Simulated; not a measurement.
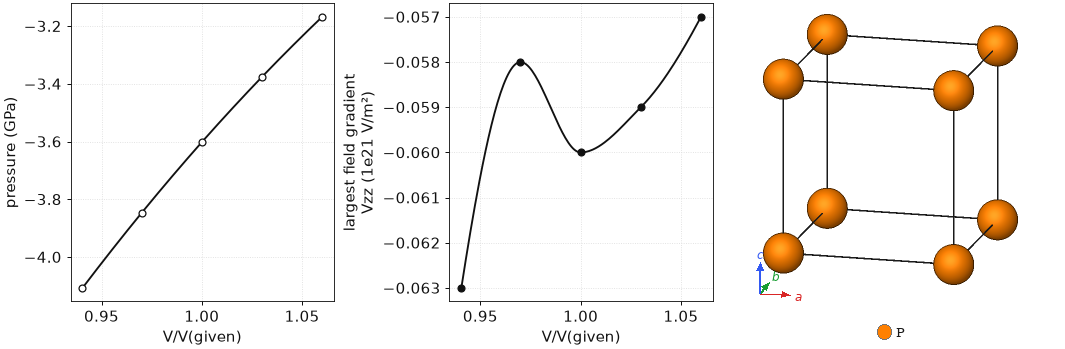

Plotted: pressure and largest field gradient Vzz against V/V(given) for P, space group P4/mmm (No. 123). The conventional cell is drawn beside the plot.

The given structure:
```yaml
crystal:
  lattice:
    - [4.27290, 0.00000, 0.00000]
    - [0.00000, 4.27290, 0.00000]
    - [0.00000, 0.00000, 4.37800]
  atoms:
    - { symbol: P, position: [0.00000, 0.00000, 0.00000] }
```

How it was computed, with an electronic-structure code: periodic Kohn-Sham DFT of a crystal at fixed atoms, scaled to the stated factor times the given cell; pressure positive in compression. Level: PBE.

- method: frozen-core PAW
- relativity: scalar
- k mesh: 8×8×8
- occupations: Fermi–Dirac
- smearing width: 0.03 eV
- wave cutoff: 420 eV
- PAW set: soft_2

V(given) is 79.93 Å³/atom.

### Read off the course of the pressure.

It rises from −4.107 GPa at V/V(given) 0.941 to −3.168 GPa at 1.060.

### What does the largest field gradient Vzz do across the range?

It goes from −0.063 1e21 V/m² at V/V(given) 0.941 to −0.057 1e21 V/m² at 1.060, not monotonically.

Caveats: no gap: field gradients move with the k mesh; the volumes run don't bracket the minimum of the energy, so any equilibrium value is extrapolated; the atomic fractions, and in a volume scan the shape, are frozen while scaling, which makes layered, chain and framework solids too stiff.

The computed values:

```
V/V(given)  pressure (GPa)  largest field gradient Vzz (1e21 V/m²)
     0.941          -4.107                                  -0.063
     0.970          -3.847                                  -0.058
     1.000          -3.602                                  -0.060
     1.030          -3.376                                  -0.059
     1.060          -3.168                                  -0.057
```

Cost: 5 timed runs behind this took 2.4 to 5.7 s of wall time each (median 2.8 s), on one thread (processor not recorded). The program was a development build.
